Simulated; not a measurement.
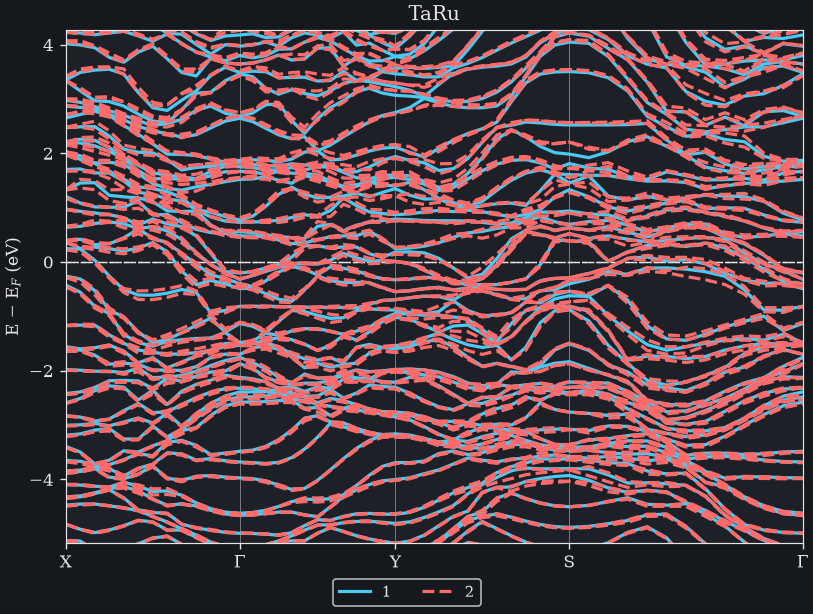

Band structures of a (100) slab cut from TaRu (P4/mmm), ended by Ru above and Ta below, 8 atoms in the cell, by two methods on the same cell. Each is counted from its own Fermi level.

Q: Which curve is which? The methods: PBE, PBE+SOC.

A: 1 is PBE; 2 is PBE+SOC. PBE gives a metal and PBE+SOC gives a metal. Spin-orbit coupling splits levels that are degenerate without it.

Settings. PBE: DFT PBE, scalar-relativistic, plane waves, PAW, no spin polarisation, 11×10×1 k mesh, 420 eV cutoff, Gaussian smearing of 0.1 eV. PBE+SOC: DFT PBE, spin-orbit coupling, plane waves, PAW, 11×10×1 k mesh, 420 eV cutoff.

Cost: of two timed runs behind this (inputs of 8 atoms), the shorter took 3.7 min of wall time and the longer 34 min, on 2 threads of Arm Neoverse N1. The hosts were shared, so the times are rough. The program was a development build.
